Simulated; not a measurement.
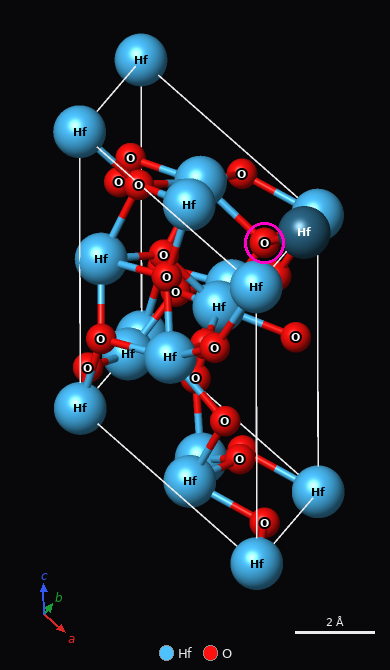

Ball-and-stick drawing of the structure, looking slightly off an axis. The parallelepiped is the simulation cell. The neighbours of the ringed atom that lie outside the box are added in fainter colours.

The cell measures a = 6.783 Å, b = 7.335 Å, c = 7.335 Å, α = 90.57°, β = 116.24°, γ = 116.24°.

The bonds drawn are Hf–O up to 2.61 Å (cut-off distances).

The composition is Hf7O16.

> Give the coordination environment of Hf.

Seven O at about 2.0 to 2.3 Å. Some metal-metal contacts may not be counted.

> Name the atom inside the ring and give its neighbours.

It is an oxygen atom, bonded to four Hf at about 2.1 to 2.3 Å.

> Describe the bonded network.

The bonds build a three-dimensional framework.

Origin of the cell: a structure listed in the Materials Project, repeated into a supercell with a point defect put in. The atoms were relaxed in a fixed cell with DFT PBE, scalar-relativistic, plane waves, PAW.

The PBE relaxation behind this (23 atoms in its input) took 2.6 min (wall time) on 8 threads of Arm Neoverse N1, with a peak memory of 2 GiB. The host was shared with other jobs. The program was a development build.
